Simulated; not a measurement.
## Energy of ZrCu along an even scaling of the cell

System: ZrCu (P2₁/m, 4 atoms in the cell).
Method: Kohn-Sham DFT of a periodic cell, PBE, built-in PAW, no spin polarisation.

The 6 runs differ only in the geometry, by an even scaling of the cell at fixed fractional positions. The structure derives from a Materials Project entry.

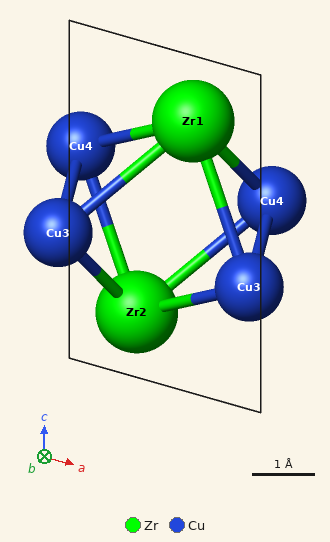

Figure 1. The structure of run 4 (ball-and-stick view of the cell of the calculation, along the b axis; atoms are numbered from 1 in the order of the input).

**Input of run 4**
```yaml
crystal:
  lattice:
    - [3.242189, 0.0, 0.0]
    - [0.0, 4.138216, 0.0]
    - [-1.510362, 0.0, 5.298499]
  atoms:
    - { symbol: Zr, position: [0.647402, 0.25, 0.806325] }
    - { symbol: Zr, position: [0.352598, 0.75, 0.193675] }
    - { symbol: Cu, position: [0.940783, 0.25, 0.362303] }
    - { symbol: Cu, position: [0.059217, 0.75, 0.637697] }
hamiltonian:
  xc: pbe
  pseudopotentials: { kind: paw }
kpoints:
  mp_grid: { grid: [9, 7, 5] }
scf:
  occupations: { method: fermi_dirac, width: 0.05 }
output:
  forces: true
  stress: true
  eigenvalues: true
```

Command:
```bash
dft run input.yaml --threads 2 --pin off --max-ram 5120MiB --backend cpu --events-out ev --progress --plain --runs-dir out
```

Run 2 differs from it as follows:
```diff
-    - [3.242189, 0.0, 0.0]
-    - [0.0, 4.138216, 0.0]
-    - [-1.510362, 0.0, 5.298499]
+    - [3.1983702636, 0.0, 0.0]
+    - [0.0, 4.0822873062, 0.0]
+    - [-1.4899492004, 0.0, 5.2268888839]
```

**Results, with one run withheld**

```tsv
run	volume per atom (Å³)	free energy per atom, from the lowest run given (meV)	pressure (GPa)
1	16.706	19.05	7.11
2	17.061	?	?
3	17.417	0.49	1.45
4	17.772	0.00	−0.97
5	18.483	13.78	−5.10
6	18.839	27.08	−6.86
```

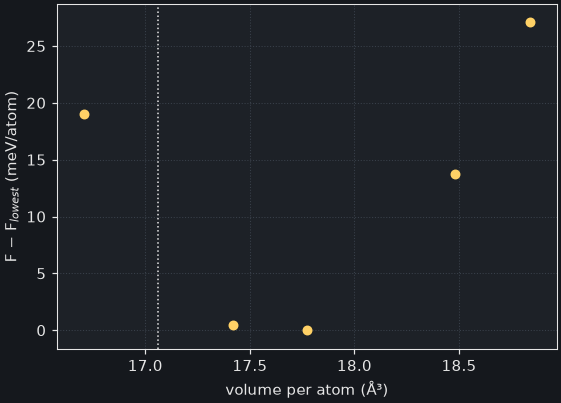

Figure 2. Free energy per atom of the runs given; the dotted line marks run 2.

Estimate the energy of run 2 from the others.

A cubic polynomial in V^(−2/3) (the Birch–Murnaghan form), fitted to the 5 runs given, misses them by at most 0.01 meV per atom. With x = V^(−2/3) − 0.14660 Å⁻², it reads F = 0.30628 − 1418 x + 6.7126e+05 x² + 6.4891e+05 x³ (meV per atom). At run 2 it gives 6.63 meV per atom, and the run itself gives 6.63. The slope of the fit gives a pressure −dF/dV of 4.14 GPa there, and the run prints 4.13 GPa. The fit has its minimum at 17.625 Å³ per atom, where V d²F/dV² gives 119 GPa. Cell shape and fractional positions are held, so this is the stiffness under even scaling; the relaxed bulk modulus wasn't computed.

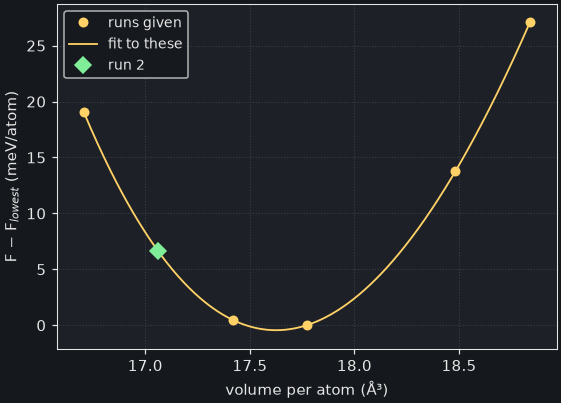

Figure 3. The fit and the withheld run.

**Output, shortened to warnings, some set-up lines, iterations and results (run 2)**
```
Basis set: ecut = 420 eV, 1353 PW (Γ), exchange–correlation on 48×60×80 points (8 copies of the dense FFT grid, shifted against one another)
Symmetry: 4 space group operations
k-points: 92 of 315
Initial density: superposition of atomic densities (neutral atoms: chi_scale 0, normalization atom), corrected by the library's trained network
[...]
SCF iter   1: F=—  HF=-21618.580435 eV  |F-HF|=—  |Δ(HF+E_count)|=         —  Δρ=3.65e-3  dr2=7.67e-3  ethr=1.77e-3  ⟨swp⟩=5.0  Hψ=11148  notcnv=0
SCF iter   2: F=—  HF=-21618.580324 eV  |F-HF|=—  |Δ(HF+E_count)|=   1.11e-4  Δρ=2.25e-3  dr2=3.23e-3  ethr=1.24e-5  ⟨swp⟩=2.1  Hψ=6291  notcnv=0  defer=2
SCF iter   3: F=—  HF=-21618.580119 eV  |F-HF|=—  |Δ(HF+E_count)|=   2.05e-4  Δρ=3.30e-4  dr2=7.66e-5  ethr=5.22e-6  ⟨swp⟩=2.2  Hψ=5031  notcnv=0  defer=2
SCF iter   4: F=—  HF=-21618.580105 eV  |F-HF|=—  |Δ(HF+E_count)|=   1.38e-5  Δρ=1.41e-4  dr2=7.46e-6  ethr=1.24e-7  ⟨swp⟩=2.1  Hψ=4910  notcnv=0  defer=2
SCF iter   5: F=—  HF=-21618.580104 eV  |F-HF|=—  |Δ(HF+E_count)|=   7.41e-7  Δρ=5.68e-5  dr2=1.71e-6  ethr=1.20e-8  ⟨swp⟩=2.1  Hψ=5358  notcnv=0  defer=2
SCF iter   6: F=—  HF=-21618.580104 eV  |F-HF|=—  |Δ(HF+E_count)|=   2.29e-7  Δρ=1.55e-5  dr2=1.59e-7  ethr=2.75e-9  ⟨swp⟩=2.0  Hψ=4444  notcnv=0  defer=2
SCF iter   7: F=-21618.580104 eV  HF=-21618.580104 eV  |F-HF|=1.34e-8  |Δ(HF+E_count)|=   1.30e-8  Δρ=4.96e-6  dr2=1.67e-8  ethr=1.61e-10  ⟨swp⟩=5.3  Hψ=11731  notcnv=0
SCF 1 converged in 7 iterations: F = -21618.580104 eV  dr2 = 1.67e-8
SCF converged after 7 iterations
Free energy (F): -21618.580104 eV
Harris-Foulkes:  -21618.580104 eV  (|F-HF|=1.34e-8)
Internal energy: -21618.550717 eV  (E = F + TS)
E sigma→0 (E₀):  -21618.565411 eV
Entropy (-TS):   -0.029387 eV (-7.347 meV/atom)
Fermi energy:    15.423506 eV
--- Per-component energies (eV) ---
  E_band       = -951.387290
  E_kinetic    = 1267.330084
  E_local      = -11259.697999  (includes V_loc(G=0)·N_el)
  E_nonlocal   = 924.915554
  E_hartree    = 4887.283366
  E_xc         = -504.902464
  E_vxc        = -616.268616  (∫ρ·V_xc dr)
  E_paw        = -9221.574199  (= ΣΔE_a)
  E_vpaw       = -1042.240912  (= ΣTr[D̂ρ^β])
  E_aug_tail   = 0.000604  (compensation charges beyond the density's cutoff)
  E_ewald      = -7711.905664
  E_smearing   = -0.029387  (= −TS)
  E_closure    = 0.000000  (closes the sum)
  Σ components = -21618.580104   (vs F -21618.580104, Δ=0.00e0)
--- Forces (eV/Å), atoms counted from 1 ---
  atom   1  Zr     0.03080957     0.00000000     0.00482442
  atom   2  Zr    -0.03080957     0.00000000    -0.00482442
  atom   3  Cu    -0.10408140     0.00000000    -0.10464763
  atom   4  Cu     0.10408140     0.00000000     0.10464763
  max |Σ_I F_I| component: 0.00e0 eV/Å
--- Stress (GPa, compression-positive) ---
        3.779230       0.000000      -0.040249
        0.000000       4.518155       0.000000
       -0.040249       0.000000       4.102800
  P = ⅓ Tr σ = 4.1334 GPa (41.334 kbar)
```

Timing: 6 timed runs behind this (PBE single point; inputs of 4 atoms) took 6.5 to 7.3 s of wall time each (median 6.8 s), on 2 threads of Arm Neoverse V1. The hosts were shared, and the program was a development build.
